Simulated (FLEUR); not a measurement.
# CrB2 (P6/mmm) in FLEUR: convergence with k mesh

Aim: find how far k mesh must go before the results for CrB2 settle, at PBE. This setting moves, with any that are tied to it; all else stays.

All numbers are computed with FLEUR MaX-R8.1 (later development tree); they aren't measurements. Logs are shortened: lines on timing, memory, paths and dates and some standing lists are left out, and cuts for length are marked.

## (1) The structure

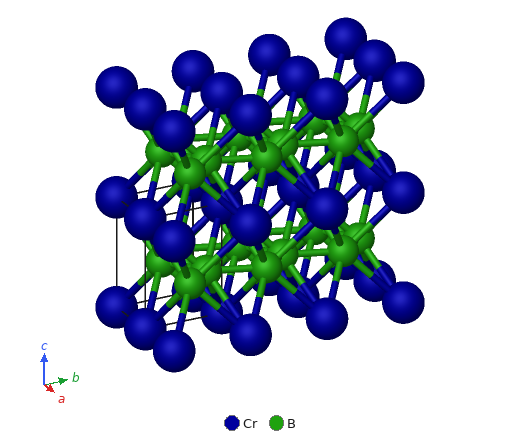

The structure, seen slightly off an axis (chromium blue, boron green).

## (2) With k mesh 2 × 2 × 2

File inp.xml:

```xml
<?xml version="1.0" encoding="UTF-8" standalone="no"?>
<fleurInput fleurInputVersion="0.39">
   <comment>
      CrB2                                                                                                
   </comment>
   <calculationSetup>
      <cutoffs Kmax="4.83" Gmax="15.0" GmaxXC="15.0" numbands="0"/>
      <scfLoop itmax="60" minDistance="0.00001" maxIterBroyd="15" imix="Anderson" alpha="0.05" precondParam="0.0" spinf="2.0" sdNocoIR="T"/>
      <coreElectrons ctail="T" frcor="F" kcrel="0" coretail_lmax="0"/>
      <xcFunctional name="pbe" relativisticCorrections="F"/>
      <magnetism jspins="2"/>
      <soc l_soc="F" theta="0.0" phi="0.0" spav="F"/>
      <expertModes spex="0" secvar="F"/>
      <geometryOptimization l_f="T" forcealpha="1.0" forcemix="BFGS" epsdisp="0.0005" epsforce="0.0002"/>
      <ldaU l_linMix="F" mixParam="0.05" spinf="1.0"/>
   </calculationSetup>
   <cell>
      <bzIntegration valenceElectrons="20.0" mode="hist" fermiSmearingEnergy="0.00183747">
         <kPointListSelection listName="default-1"/>
         <!-- k-points included here -->
         <xi:include xmlns:xi="http://www.w3.org/2001/XInclude" href="kpts.xml"> </xi:include>
      </bzIntegration>
      <!-- symmetry operations included here -->
      <xi:include xmlns:xi="http://www.w3.org/2001/XInclude" href="sym.xml"> </xi:include>
      <bulkLattice scale="1.0">
         <bravaisMatrix>
            <row-1>    5.6124865900619998     0.0000000000000000     0.0000000000000000</row-1>
            <row-2>   -2.8062432950309999     4.8605559653180119     0.0000000000000000</row-2>
            <row-3>    0.0000000000000000     0.0000000000000000     5.8014592025219995</row-3>
         </bravaisMatrix>
      </bulkLattice>
   </cell>
   <atomSpecies>
      <species name="Chromium (3.001" element="Cr" atomicNumber="24">
         <mtSphere radius="2.5" gridPoints="837" logIncrement="0.015"/>
         <atomicCutoffs lmax="10" lnonsphr="10"/>
         <electronConfig flipSpins="F">
            <coreConfig>(1s1/2) (2s1/2) (2p1/2) (2p3/2)</coreConfig>
            <valenceConfig>(3s1/2) (3p1/2) (3p3/2) (4s1/2) (3d3/2) (3d5/2)</valenceConfig>
            <stateOccupation state="(4s1/2)" spinUp="0.5" spinDown="0.5"/>
            <stateOccupation state="(3d3/2)" spinUp="1.0005" spinDown="0.9995"/>
            <stateOccupation state="(3d5/2)" spinUp="3.0" spinDown="0.0"/>
         </electronConfig>
         <energyParameters s="4" p="4" d="3" f="4"/>
         <lo type="SCLO" l="0" n="3" eDeriv="0"/>
         <lo type="SCLO" l="1" n="3" eDeriv="0"/>
         <lo type="SCLO" l="1" n="3" eDeriv="1"/>
         <lo type="SCLO" l="2" n="3" eDeriv="2"/>
         <lo type="SCLO" l="3" n="4" eDeriv="2"/>
      </species>
      <species name="Boron (B)" element="B" atomicNumber="5">
         <mtSphere radius="1.49" gridPoints="497" logIncrement="0.02"/>
         <atomicCutoffs lmax="8" lnonsphr="8"/>
         <electronConfig flipSpins="F">
            <coreConfig>(1s1/2)</coreConfig>
            <valenceConfig>(2s1/2) (2p1/2) (2p3/2)</valenceConfig>
            <stateOccupation state="(2p1/2)" spinUp="0.166667" spinDown="0.166667"/>
            <stateOccupation state="(2p3/2)" spinUp="0.333333" spinDown="0.333333"/>
         </electronConfig>
         <energyParameters s="2" p="2" d="3" f="4"/>
         <lo type="SCLO" l="0" n="2" eDeriv="2"/>
         <lo type="SCLO" l="1" n="2" eDeriv="2"/>
         <lo type="SCLO" l="2" n="3" eDeriv="2"/>
      </species>
   </atomSpecies>
   <atomGroups>
      <atomGroup species="Chromium (3.001">
         <relPos label="                   1">.0000000000 .0000000000 .0000000000</relPos>
         <force calculate="T" relaxXYZ="TTT"/>
      </atomGroup>
      <atomGroup species="Boron (B)">
         <relPos label="                   2">-1.000/3.000 1.000/3.000 1.000/2.000</relPos>
         <relPos label="                   3">1.000/3.000 -1.000/3.000 1.000/2.000</relPos>
         <force calculate="T" relaxXYZ="TTT"/>
      </atomGroup>
   </atomGroups>
   <output dos="F" band="F" slice="F">
      <checks vchk="F" cdinf="F"/>
      <bandDOS minEnergy="-.5*Htr" maxEnergy="0.5*Htr" sigma="0.015" storeEVData="T"/>
      <vacuumDOS vacdos="F" integ="F" star="F" nstars="0" locx1="0.0" locy1="0.0" locx2="0.0" locy2="0.0" nstm="0" tworkf="0.0"/>
      <unfoldingBand unfoldBand="F" supercellX="1" supercellY="1" supercellZ="1"/>
      <plotting iplot="0" polar="F">
         <plot TwoD="T" vec1="  1.0  0.0  0.0" vec2="  0.0  1.0  0.0" vec3="  0.0  0.0  1.0" zero="  0.0  0.0  0.0" file="plot"/>
      </plotting>
      <chargeDensitySlicing numkpt="0" minEigenval="0.0" maxEigenval="0.0" nnne="0" pallst="F"/>
      <specialOutput eonly="F"/>
      <moessbauerParams electricFieldGradient="T" isomerShift="T" coreHyperfine="T" valenceHyperfine="T"/>
      <magneticCircularDichroism mcd="F" energyLo="-10.0" energyUp="0.0"/>
   </output>
  <!-- We include the file relax.xml here to enable relaxations (see documentation) -->
  <xi:include xmlns:xi="http://www.w3.org/2001/XInclude" href="relax.xml"> <xi:fallback/> </xi:include>
</fleurInput>
```

File crystal.txt:

```
CrB2
&input cartesian=F /
2.9700000000  0.0000000000  0.0000000000
-1.4850000000  2.5720954492  0.0000000000
0.0000000000  0.0000000000  3.0700000000
1.8897261246
1.0 1.0 1.0

3
24 0.0000000000  0.0000000000  0.0000000000 : 3.001
5 0.6666666667  0.3333333333  0.5000000000
5 0.3333333333  0.6666666667  0.5000000000

&kpt div1=2 div2=2 div3=2 gamma=T /
```

Potentials or basis: all-electron, FLAPW.

The run is started by

```bash
inpgen -f crystal.txt -profile fastHighL
# inp.xml edited to the form shown
fleur_MPI
```

Wall time 1.8 min (1 thread of Intel Xeon Platinum 8259CL at 2.50GHz (Skylake/Cascade Lake), shared host); peak memory 0.09 GiB.

What came out:

```
Free energy                                           : -29949.1221 eV
Band gap on the k mesh                                : none (metal or under the smearing width)
Net moment                                            : 1.25 μB per cell
Site moments                                          : Cr +1.36; B -0.03 μB
Valence electrons inside the program's atomic spheres : Cr 13.40; B 1.39 (radii Cr 2.5, B 1.49 bohr)
```

## (3) With k mesh 4 × 4 × 4

inp.xml is that of step 2.

Changes to crystal.txt since step 2:

```diff
@@ -13,2 +13,2 @@
 
-&kpt div1=2 div2=2 div3=2 gamma=T /
+&kpt div1=4 div2=4 div3=4 gamma=T /
```

Potentials or basis: all-electron, FLAPW.

The run is started by

```bash
inpgen -f crystal.txt -profile fastHighL
# inp.xml edited to the form shown
fleur_MPI
```

Wall time 2.4 min (1 thread of Intel Xeon Platinum 8259CL at 2.50GHz (Skylake/Cascade Lake), shared host); peak memory 0.09 GiB.

Results:

- Free energy: -29949.6551 eV
- Band gap on the k mesh: none (metal or under the smearing width)
- Net moment: 1.62 μB per cell
- Site moments: Cr +1.68; B -0.02 μB
- Valence electrons inside the program's atomic spheres: Cr 13.43; B 1.38 (radii Cr 2.5, B 1.49 bohr)

## (4) With k mesh 6 × 6 × 5

inp.xml is that of step 3.

Changes to crystal.txt since step 3:

```diff
@@ -13,2 +13,2 @@
 
-&kpt div1=4 div2=4 div3=4 gamma=T /
+&kpt div1=6 div2=6 div3=5 gamma=T /
```

The run is started by

```bash
inpgen -f crystal.txt -profile fastHighL
# inp.xml edited to the form shown
fleur_MPI
```

It took 3.7 min on 1 thread of Intel Xeon Platinum 8259CL at 2.50GHz (Skylake/Cascade Lake), shared host; peak memory 0.09 GiB.

Results:

```yaml
Free_energy: -29949.6730 eV
Band_gap_on_the_k_mesh: none (metal or under the smearing width)
Net_moment: 1.31 μB per cell
Site_moments: Cr +1.32; B -0.01 μB
Valence_electrons_inside_the_program's_atomic_spheres: Cr 13.44; B 1.38 (radii Cr 2.5, B 1.49 bohr)
```

## (5) With k mesh 7 × 7 × 6

inp.xml is that of step 4.

Changes to crystal.txt since step 4:

```diff
@@ -13,2 +13,2 @@
 
-&kpt div1=6 div2=6 div3=5 gamma=T /
+&kpt div1=7 div2=7 div3=6 gamma=T /
```

The run is started by

```bash
inpgen -f crystal.txt -profile fastHighL
# inp.xml edited to the form shown
fleur_MPI
```

Run time: 7 min. Hardware: 1 thread of Intel Xeon Platinum 8259CL at 2.50GHz (Skylake/Cascade Lake), shared host; peak memory 0.09 GiB.

Results:

```
Free energy                                           : -29949.6490 eV
Band gap on the k mesh                                : none (metal or under the smearing width)
Net moment                                            : 1.25 μB per cell
Site moments                                          : Cr +1.30; B -0.02 μB
Valence electrons inside the program's atomic spheres : Cr 13.44; B 1.37 (radii Cr 2.5, B 1.49 bohr)
```

## (6) With k mesh 8 × 8 × 8

inp.xml is that of step 5.

Changes to crystal.txt since step 5:

```diff
@@ -13,2 +13,2 @@
 
-&kpt div1=7 div2=7 div3=6 gamma=T /
+&kpt div1=8 div2=8 div3=8 gamma=T /
```

Potentials or basis: all-electron, FLAPW.

The run is started by

```bash
inpgen -f crystal.txt -profile fastHighL
# inp.xml edited to the form shown
fleur_MPI
```

Run time: 16 min. Hardware: 1 thread of Intel Xeon Platinum 8259CL at 2.50GHz (Skylake/Cascade Lake), shared host; peak memory 0.09 GiB.

The calculation stopped without meeting its thresholds.

## (7) With k mesh 10 × 10 × 9

inp.xml is that of step 6.

Changes to crystal.txt since step 6:

```diff
@@ -13,2 +13,2 @@
 
-&kpt div1=8 div2=8 div3=8 gamma=T /
+&kpt div1=10 div2=10 div3=9 gamma=T /
```

Potentials or basis: all-electron, FLAPW.

The run is started by

```bash
inpgen -f crystal.txt -profile fastHighL
# inp.xml edited to the form shown
fleur_MPI
```

Standard output:

```text
Welcome to FLEUR        (www.flapw.de)
      MaX-Release 8.1          (www.max-centre.eu)

 ========== k-point set info ==========
 Selected k-point list: default-1
 k-point list type: mesh
 10 x 10 x 9
 Number of k points: 70

 ------------Calculation Setup---------------------------
 Number of MPI-tasks      :            1
 Number of PE/node        :            1
 Number of OMP-threads    :            1
 Most efficient MPI parallelization for:
           1           2           5           7          10          14          35          70
 Additional eigenvalue parallelization possible
 Number of basis functions:          426
 Approximate size of matrices (H+S) per k-point:         0.003 GB
 --------------------------------------------------------
Nuclear radius smaller than smallest radial mesh point for atom type 2 -- skipping its core isomer shift
Nuclear radius smaller than smallest radial mesh point for atom type 2 -- skipping its isomer shift
 Iteration:     1   Distance:      52.16016779 me/bohr^3
Nuclear radius smaller than smallest radial mesh point for atom type 2 -- skipping its core isomer shift
Nuclear radius smaller than smallest radial mesh point for atom type 2 -- skipping its isomer shift
 Iteration:     2   Distance:      38.25285878 me/bohr^3
Nuclear radius smaller than smallest radial mesh point for atom type 2 -- skipping its core isomer shift
Nuclear radius smaller than smallest radial mesh point for atom type 2 -- skipping its isomer shift
 Iteration:     3   Distance:      12.75427601 me/bohr^3
Nuclear radius smaller than smallest radial mesh point for atom type 2 -- skipping its core isomer shift
Nuclear radius smaller than smallest radial mesh point for atom type 2 -- skipping its isomer shift
 Iteration:     4   Distance:      11.94858627 me/bohr^3
Nuclear radius smaller than smallest radial mesh point for atom type 2 -- skipping its core isomer shift
Nuclear radius smaller than smallest radial mesh point for atom type 2 -- skipping its isomer shift
 Iteration:     5   Distance:       4.84069764 me/bohr^3
Nuclear radius smaller than smallest radial mesh point for atom type 2 -- skipping its core isomer shift
Nuclear radius smaller than smallest radial mesh point for atom type 2 -- skipping its isomer shift
 Iteration:     6   Distance:       3.82833533 me/bohr^3
Nuclear radius smaller than smallest radial mesh point for atom type 2 -- skipping its core isomer shift
Nuclear radius smaller than smallest radial mesh point for atom type 2 -- skipping its isomer shift
 Iteration:     7   Distance:       2.89076789 me/bohr^3
Nuclear radius smaller than smallest radial mesh point for atom type 2 -- skipping its core isomer shift
Nuclear radius smaller than smallest radial mesh point for atom type 2 -- skipping its isomer shift
 Iteration:     8   Distance:       2.53859467 me/bohr^3
Nuclear radius smaller than smallest radial mesh point for atom type 2 -- skipping its core isomer shift
Nuclear radius smaller than smallest radial mesh point for atom type 2 -- skipping its isomer shift
 Iteration:     9   Distance:       1.75810511 me/bohr^3
Nuclear radius smaller than smallest radial mesh point for atom type 2 -- skipping its core isomer shift
Nuclear radius smaller than smallest radial mesh point for atom type 2 -- skipping its isomer shift
 Iteration:    10   Distance:       1.93745627 me/bohr^3
Nuclear radius smaller than smallest radial mesh point for atom type 2 -- skipping its core isomer shift
Nuclear radius smaller than smallest radial mesh point for atom type 2 -- skipping its isomer shift
 Iteration:    11   Distance:       1.54502787 me/bohr^3
Nuclear radius smaller than smallest radial mesh point for atom type 2 -- skipping its core isomer shift
Nuclear radius smaller than smallest radial mesh point for atom type 2 -- skipping its isomer shift
 Iteration:    12   Distance:       1.04478881 me/bohr^3
Nuclear radius smaller than smallest radial mesh point for atom type 2 -- skipping its core isomer shift
Nuclear radius smaller than smallest radial mesh point for atom type 2 -- skipping its isomer shift
 Iteration:    13   Distance:       0.95926181 me/bohr^3
Nuclear radius smaller than smallest radial mesh point for atom type 2 -- skipping its core isomer shift
Nuclear radius smaller than smallest radial mesh point for atom type 2 -- skipping its isomer shift
 Iteration:    14   Distance:       0.26512256 me/bohr^3
Nuclear radius smaller than smallest radial mesh point for atom type 2 -- skipping its core isomer shift
Nuclear radius smaller than smallest radial mesh point for atom type 2 -- skipping its isomer shift
 Iteration:    15   Distance:       0.16991602 me/bohr^3
Nuclear radius smaller than smallest radial mesh point for atom type 2 -- skipping its core isomer shift
Nuclear radius smaller than smallest radial mesh point for atom type 2 -- skipping its isomer shift
 Iteration:    16   Distance:       0.17017301 me/bohr^3
Nuclear radius smaller than smallest radial mesh point for atom type 2 -- skipping its core isomer shift
Nuclear radius smaller than smallest radial mesh point for atom type 2 -- skipping its isomer shift
 Iteration:    17   Distance:       0.16834729 me/bohr^3
Nuclear radius smaller than smallest radial mesh point for atom type 2 -- skipping its core isomer shift
Nuclear radius smaller than smallest radial mesh point for atom type 2 -- skipping its isomer shift
 Iteration:    18   Distance:       0.11254175 me/bohr^3
Nuclear radius smaller than smallest radial mesh point for atom type 2 -- skipping its core isomer shift
Nuclear radius smaller than smallest radial mesh point for atom type 2 -- skipping its isomer shift
 Iteration:    19   Distance:       0.05720525 me/bohr^3
Nuclear radius smaller than smallest radial mesh point for atom type 2 -- skipping its core isomer shift
Nuclear radius smaller than smallest radial mesh point for atom type 2 -- skipping its isomer shift
 Iteration:    20   Distance:       0.09207731 me/bohr^3
Nuclear radius smaller than smallest radial mesh point for atom type 2 -- skipping its core isomer shift
Nuclear radius smaller than smallest radial mesh point for atom type 2 -- skipping its isomer shift
 Iteration:    21   Distance:       0.01761972 me/bohr^3
Nuclear radius smaller than smallest radial mesh point for atom type 2 -- skipping its core isomer shift
Nuclear radius smaller than smallest radial mesh point for atom type 2 -- skipping its isomer shift
 Iteration:    22   Distance:       0.01322600 me/bohr^3
Nuclear radius smaller than smallest radial mesh point for atom type 2 -- skipping its core isomer shift
Nuclear radius smaller than smallest radial mesh point for atom type 2 -- skipping its isomer shift
 Iteration:    23   Distance:       0.00412992 me/bohr^3
Nuclear radius smaller than smallest radial mesh point for atom type 2 -- skipping its core isomer shift
Nuclear radius smaller than smallest radial mesh point for atom type 2 -- skipping its isomer shift
 Iteration:    24   Distance:       0.00149845 me/bohr^3
Nuclear radius smaller than smallest radial mesh point for atom type 2 -- skipping its core isomer shift
Nuclear radius smaller than smallest radial mesh point for atom type 2 -- skipping its isomer shift
 Iteration:    25   Distance:       0.00122033 me/bohr^3
Nuclear radius smaller than smallest radial mesh point for atom type 2 -- skipping its core isomer shift
Nuclear radius smaller than smallest radial mesh point for atom type 2 -- skipping its isomer shift
 Iteration:    26   Distance:       0.00038739 me/bohr^3
Nuclear radius smaller than smallest radial mesh point for atom type 2 -- skipping its core isomer shift
Nuclear radius smaller than smallest radial mesh point for atom type 2 -- skipping its isomer shift
 Iteration:    27   Distance:       0.00060098 me/bohr^3
Nuclear radius smaller than smallest radial mesh point for atom type 2 -- skipping its core isomer shift
Nuclear radius smaller than smallest radial mesh point for atom type 2 -- skipping its isomer shift
 Iteration:    28   Distance:       0.00005493 me/bohr^3
Nuclear radius smaller than smallest radial mesh point for atom type 2 -- skipping its core isomer shift
Nuclear radius smaller than smallest radial mesh point for atom type 2 -- skipping its isomer shift
 Iteration:    29   Distance:       0.00003508 me/bohr^3
Nuclear radius smaller than smallest radial mesh point for atom type 2 -- skipping its core isomer shift
Nuclear radius smaller than smallest radial mesh point for atom type 2 -- skipping its isomer shift
 Iteration:    30   Distance:       0.00003525 me/bohr^3
Nuclear radius smaller than smallest radial mesh point for atom type 2 -- skipping its core isomer shift
Nuclear radius smaller than smallest radial mesh point for atom type 2 -- skipping its isomer shift
 Iteration:    31   Distance:       0.00003536 me/bohr^3
Nuclear radius smaller than smallest radial mesh point for atom type 2 -- skipping its core isomer shift
Nuclear radius smaller than smallest radial mesh point for atom type 2 -- skipping its isomer shift
 Iteration:    32   Distance:       0.00002753 me/bohr^3
Nuclear radius smaller than smallest radial mesh point for atom type 2 -- skipping its core isomer shift
Nuclear radius smaller than smallest radial mesh point for atom type 2 -- skipping its isomer shift
 Iteration:    33   Distance:       0.00001567 me/bohr^3
Nuclear radius smaller than smallest radial mesh point for atom type 2 -- skipping its core isomer shift
Nuclear radius smaller than smallest radial mesh point for atom type 2 -- skipping its isomer shift
 Iteration:    34   Distance:       0.00001048 me/bohr^3
Nuclear radius smaller than smallest radial mesh point for atom type 2 -- skipping its core isomer shift
Nuclear radius smaller than smallest radial mesh point for atom type 2 -- skipping its isomer shift
 Iteration:    35   Distance:       0.00000127 me/bohr^3
Nuclear radius smaller than smallest radial mesh point for atom type 2 -- skipping its core isomer shift
Nuclear radius smaller than smallest radial mesh point for atom type 2 -- skipping its isomer shift

 ********************************************************************
 Run finished successfully
 Stop message:
   Structural relaxation: Done
 ********************************************************************
```

It took 15 min on 1 thread of Intel Xeon Platinum 8259CL at 2.50GHz (Skylake/Cascade Lake), shared host; peak memory 0.09 GiB.

Results:

```yaml
Free_energy: -29949.6478 eV
Band_gap_on_the_k_mesh: none (metal or under the smearing width)
Net_moment: 1.25 μB per cell
Site_moments: Cr +1.28; B -0.01 μB
Valence_electrons_inside_the_program's_atomic_spheres: Cr 13.44; B 1.37 (radii Cr 2.5, B 1.49 bohr)
```

## (8) With k mesh 12 × 12 × 11

inp.xml is that of step 7.

Changes to crystal.txt since step 7:

```diff
@@ -13,2 +13,2 @@
 
-&kpt div1=10 div2=10 div3=9 gamma=T /
+&kpt div1=12 div2=12 div3=11 gamma=T /
```

The run is started by

```bash
inpgen -f crystal.txt -profile fastHighL
# inp.xml edited to the form shown
fleur_MPI
```

Wall time 18 min (1 thread of Intel Xeon Platinum 8259CL at 2.50GHz (Skylake/Cascade Lake), shared host).

The run was cut off at its time limit.

(Continued in part 2 of 2.)
